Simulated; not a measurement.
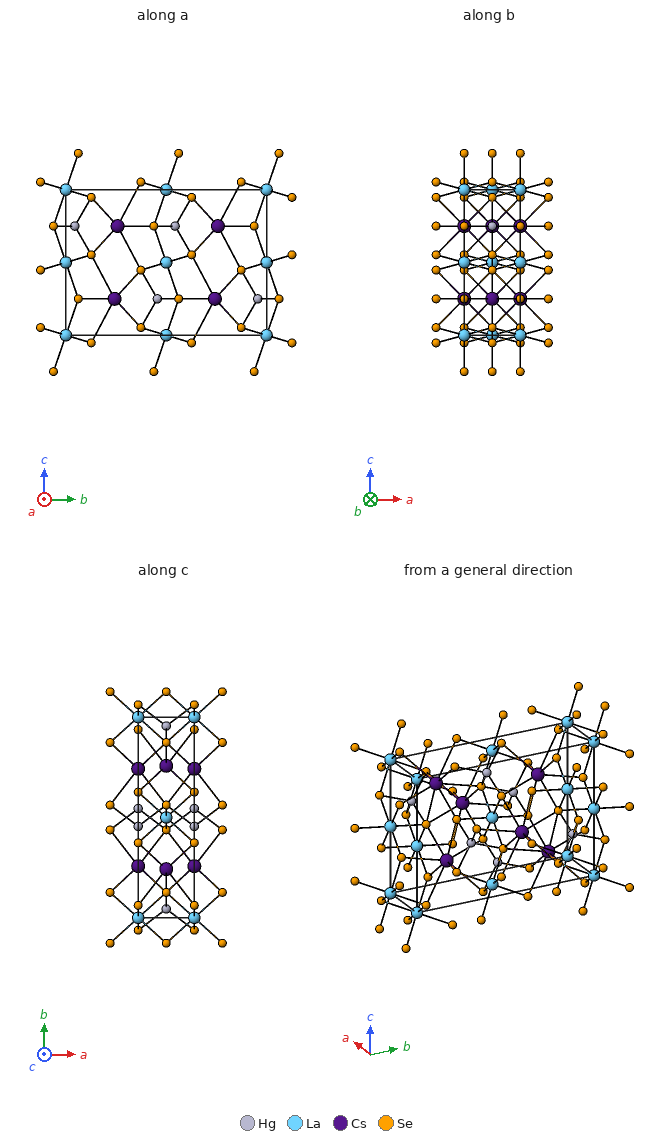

A ball-and-stick rendering, viewed along the a axis, along the b axis, along the c axis and from a general direction. The edges of the conventional unit cell are marked. Some neighbours outside the box are added.

The composition is CsLaHgSe₃.

How many neighbours does La have, and of what kind?

Each La has six Se in an octahedral arrangement.

To which atoms is each Hg bonded?

Each Hg has four Se in a distorted tetrahedral arrangement.

Does the bonding give isolated units, chains, sheets or a framework?

With all bonds counted the structure is a three-dimensional framework. Leaving out the bonds to Cs, what remains is LaHgSe3 layers parallel to (010).

Where the cell comes from: a measured structure from the Crystallography Open Database, scaled to 102.7 % of the listed volume. No relaxation was applied. It was run through an electronic-structure code as a DFT input.

Cost: the run behind this (12 atoms in its input) took 8.5 min of wall time on one thread of Arm Neoverse V1, with a peak memory of 2.1 GiB. The host was shared, and the program was a development build.
